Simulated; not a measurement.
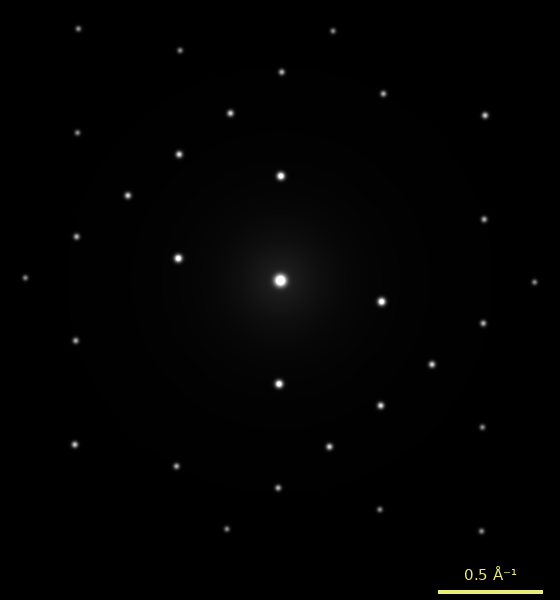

Kinematic zone-axis pattern, calculated for 100 keV electrons with B = 1 Å².

Candidate phases (model or computed cells):
A. Ni, space group P6/mmm (No. 191), a = 3.936 Å, c = 2.395 Å (hexagonal axes)
B. Ni, space group Fm-3m (No. 225), a = 3.48 Å
C. Ni, space group Im-3m (No. 229), a = 2.754 Å
D. Ni, space group Pm-3n (No. 223), a = 4.462 Å

Which candidate gives this pattern, and along which zone?

Answer. Candidate D (Ni), along [211] or an equivalent direction. The spots form a rectangular net whose two shortest vectors correspond to d = 3.15 Å and 2.58 Å, 90.0° apart. They index as 0 1 -1 (itself too weak to see) and -1 1 1 (itself extinct); no zone of the other candidates with indices up to 3 has this net. Some points of the net are extinct or too weak to see.

Time and hardware: 4 timed runs behind this took 31 s to 4.9 min of wall time each, on 1 to 2 threads of Intel Xeon Platinum 8259CL (Skylake/Cascade Lake), where recorded. Some hosts were shared, so the times are rough. The program was a development build.
